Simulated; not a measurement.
Cell and atoms:

```
Co O
1.0
     3.20234    0.00000    0.00000
    -1.60117    2.77330    0.00000
     0.00000    0.00000    5.23213
Co O
2 2
Direct
  0.33333 0.66667 0.00331
  0.66667 0.33333 0.50331
  0.33333 0.66667 0.37169
  0.66667 0.33333 0.87169
```

Summarise the structure in words.

Answer. The stoichiometry is CoO. It takes space group P6_3mc (No. 186) on a primitive hexagonal lattice. The structure is of the kind named wurtzite. Counting shared atoms by their share gives 2 Co, 2 O, or 4 atoms. Each Co has four O in a tetrahedral arrangement at 1.93 to 1.97 Å. The O atoms are each bonded to four Co in a tetrahedral arrangement at 1.93 to 1.97 Å. The bonds build a three-dimensional framework.

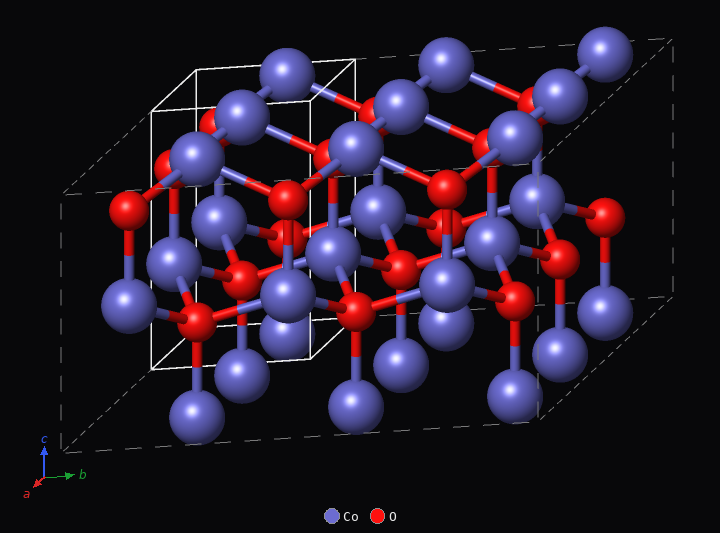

Drawn in the ball-and-stick manner and seen slightly off an axis. The structure is repeated 3×3×1 times; solid lines mark one conventional unit cell. Colours: cobalt blue, oxygen red.

The cell started as a structure listed in the Materials Project. Relaxation method: DFT r2SCAN, scalar-relativistic, plane waves, PAW.

The r2SCAN cell relaxation behind this (4 atoms in its input) took 3.3 min of wall time on one thread of Intel Xeon Platinum 8488C (Sapphire Rapids), with a peak memory of 0.7 GiB. The host was shared, and the program was a development build.
